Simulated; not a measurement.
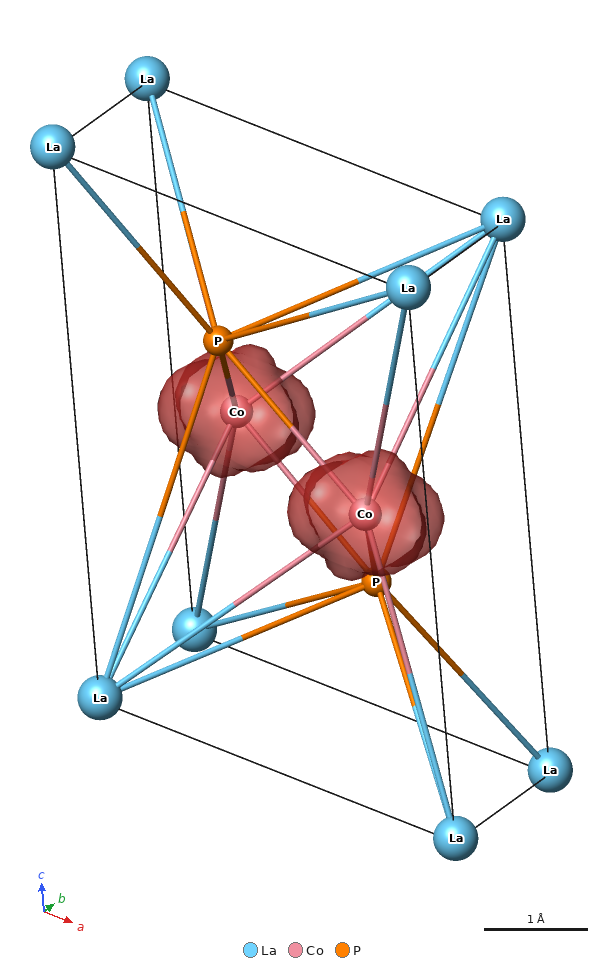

LaCo$_{2}$P$_{2}$. Isosurface of the spin density at +0.08 e/Å³ (red), seen slightly off an axis. Sticks mark near contacts.

Space group P1; a structure from a database of computed crystals, not necessarily the ambient phase; changed on purpose from its base cell (atoms moved at random by about 0.05 A); not relaxed (largest force 0.8 eV/Å); computed pressure about −3 GPa in this cell; spin-polarised.

Theory: Kohn-Sham DFT of a periodic cell, PBEsol, built-in PAW.

The density is the valence pseudo-density of a PAW calculation; it isn't the true density close to the nuclei.

**Where is the spin, and how is it ordered?**

The spin density sits on Co: +0.5 μB (×2) in one cell of 5 atoms: parallel moments (a ferromagnetic arrangement) in this solution. The cell of the calculation (5 atoms) carries 1.1 μB of net spin moment.

Cost: the PBEsol single point behind this (5 atoms in its input) needed 6.5 min (wall time) on 2 threads of Arm Neoverse V2, with a peak memory of 2 GiB. The host was shared with other jobs. The program was a development build.
